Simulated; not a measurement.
**Energy of TiH along an even scaling of the cell**

System: TiH (4 atoms in the cell).
Method: Kohn-Sham DFT of a periodic cell, PBE, built-in PAW, no spin polarisation.

The 6 runs differ only in the geometry, by an even scaling of the cell at fixed fractional positions. The structure derives from a Materials Project entry.

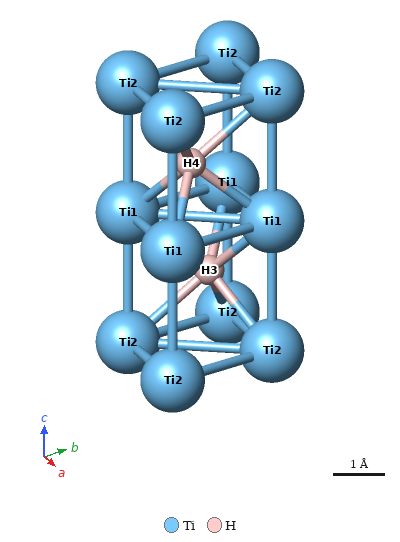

Figure 1. The structure of run 4 (ball-and-stick view of the cell of the calculation, seen slightly off an axis; atoms are numbered from 1 in the order of the input).

### Input of run 4
```yaml
crystal:
  lattice:
    - [2.8966389045, 0.0, 0.0]
    - [-1.4483194522, 2.5085628768, 0.0]
    - [0.0, 0.0, 5.2981512675]
  atoms:
    - { symbol: Ti, position: [0.0, 0.0, 0.5] }
    - { symbol: Ti, position: [0.0, 0.0, 0.0] }
    - { symbol: H, position: [0.3333333333, 0.6666666667, 0.25] }
    - { symbol: H, position: [0.6666666667, 0.3333333333, 0.75] }
hamiltonian:
  xc: pbe
  pseudopotentials: { kind: paw }
kpoints:
  mp_grid: { grid: [11, 11, 5] }
scf:
  occupations: { method: fermi_dirac, width: 0.05 }
output:
  forces: true
  stress: true
  eigenvalues: true
```

Command:
```bash
dft run input.yaml --threads 2 --pin off --max-ram 5120MiB --backend cpu --events-out ev --progress --plain --runs-dir out
```

Run 3 differs from it as follows:
```diff
-    - [2.8966389045, 0.0, 0.0]
-    - [-1.4483194522, 2.5085628768, 0.0]
-    - [0.0, 0.0, 5.2981512675]
+    - [2.8775815179, 0.0, 0.0]
+    - [-1.4387907589, 2.4920586959, 0.0]
+    - [0.0, 0.0, 5.263294]
```

### Results, with one run withheld

```csv
run,volume per atom (Å³),"free energy per atom, from the lowest run given (meV)",pressure (GPa)
1,8.870,11.74,8.16
2,9.058,3.96,5.10
3,9.436,?,?
4,9.625,0.00,−2.51
5,9.813,4.21,−4.60
6,10.002,10.78,−6.51
```

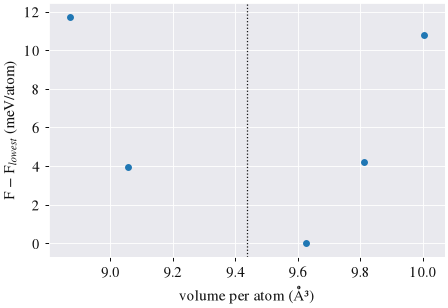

Figure 2. Free energy per atom of the runs given; the dotted line marks run 3.

Estimate the energy of run 3 from the others.

A cubic polynomial in V^(−2/3) (the Birch–Murnaghan form), fitted to the 5 runs given, misses them by under 0.01 meV per atom. With x = V^(−2/3) − 0.22362 Å⁻², it reads F = −1.5865 − 188.39 x + 1.6014e+05 x² − 73992 x³ (meV per atom). At run 3 it gives −1.63 meV per atom, and the run itself gives −1.62. The slope of the fit gives a pressure −dF/dV of −0.21 GPa there, and the run prints −0.21 GPa. The fit has its minimum at 9.419 Å³ per atom, where V d²F/dV² gives 122 GPa. Cell shape and fractional positions are held, so this is the stiffness under even scaling; the relaxed bulk modulus wasn't computed.

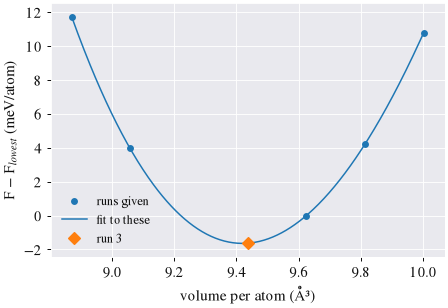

Figure 3. The fit and the withheld run.

### Output, shortened to warnings, some set-up lines, iterations and results (run 3)
```
Basis set: ecut = 420 eV, 725 PW (Γ), exchange–correlation on 40×40×72 points (8 copies of the dense FFT grid, shifted against one another)
Symmetry: 24 space group operations
k-points: 48 of 605
Initial density: superposition of atomic densities (neutral atoms: chi_scale 0, normalization atom), corrected by the library's trained network
[...]
SCF iter   1: F=—  HF=-5031.651856 eV  |F-HF|=—  |Δ(HF+E_count)|=         —  Δρ=6.82e-3  dr2=1.37e-2  ethr=1.77e-3  ⟨swp⟩=4.1  Hψ=3313  notcnv=0
SCF iter   2: F=—  HF=-5031.649443 eV  |F-HF|=—  |Δ(HF+E_count)|=   2.41e-3  Δρ=2.88e-3  dr2=2.73e-3  ethr=5.25e-5  ⟨swp⟩=2.0  Hψ=1361  notcnv=0
SCF iter   3: F=—  HF=-5031.649391 eV  |F-HF|=—  |Δ(HF+E_count)|=   5.22e-5  Δρ=7.86e-4  dr2=2.00e-4  ethr=1.05e-5  ⟨swp⟩=2.2  Hψ=1018  notcnv=0
SCF iter   4: F=—  HF=-5031.649398 eV  |F-HF|=—  |Δ(HF+E_count)|=   7.12e-6  Δρ=1.53e-4  dr2=6.51e-6  ethr=7.68e-7  ⟨swp⟩=2.0  Hψ=1009  notcnv=0
SCF iter   5: F=—  HF=-5031.649420 eV  |F-HF|=—  |Δ(HF+E_count)|=   2.18e-5  Δρ=3.92e-5  dr2=4.17e-7  ethr=2.50e-8  ⟨swp⟩=2.1  Hψ=1127  notcnv=0
SCF iter   6: F=-5031.649420 eV  HF=-5031.649420 eV  |F-HF|=3.65e-9  |Δ(HF+E_count)|=   7.14e-8  Δρ=7.84e-6  dr2=2.24e-8  ethr=3.85e-10  ⟨swp⟩=4.8  Hψ=3164  notcnv=0
SCF 1 converged in 6 iterations: F = -5031.649420 eV  dr2 = 2.24e-8
SCF converged after 6 iterations
Free energy (F): -5031.649420 eV
Harris-Foulkes:  -5031.649420 eV  (|F-HF|=3.65e-9)
Internal energy: -5031.620241 eV  (E = F + TS)
E sigma→0 (E₀):  -5031.634830 eV
Entropy (-TS):   -0.029179 eV (-7.295 meV/atom)
Fermi energy:    13.416858 eV
--- Per-component energies (eV) ---
  E_band       = -308.129901
  E_kinetic    = 577.536411
  E_local      = -1676.589464  (includes V_loc(G=0)·N_el)
  E_nonlocal   = 21.633429
  E_hartree    = 692.569828
  E_xc         = -214.698065
  E_vxc        = -269.649243  (∫ρ·V_xc dr)
  E_paw        = -2098.207856  (= ΣΔE_a)
  E_vpaw       = -346.202092  (= ΣTr[D̂ρ^β])
  E_aug_tail   = -0.002118  (compensation charges beyond the density's cutoff)
  E_ewald      = -2333.862405
  E_smearing   = -0.029179  (= −TS)
  E_closure    = -0.000000  (closes the sum)
  Σ components = -5031.649420   (vs F -5031.649420, Δ=0.00e0)
--- Forces (eV/Å), atoms counted from 1 ---
  atom   1  Ti     0.00000000     0.00000000     0.00000000
  atom   2  Ti     0.00000000    -0.00000000    -0.00000000
  atom   3  H     -0.00000000    -0.00000000     0.00000000
  atom   4  H      0.00000000     0.00000000    -0.00000000
  max |Σ_I F_I| component: 2.89e-19 eV/Å
--- Stress (GPa, compression-positive) ---
       -0.996510      -0.000000      -0.000000
        0.000000      -0.996510       0.000000
       -0.000000       0.000000       1.375060
  P = ⅓ Tr σ = -0.2060 GPa (-2.060 kbar)
```

Timing: 6 timed runs behind this (PBE single point; inputs of 4 atoms) took 1.8 to 2.1 s of wall time each (median 1.9 s), on 2 threads of Intel Xeon at 2.5 GHz (Skylake/Cascade Lake). The hosts were shared, and the program was a development build.
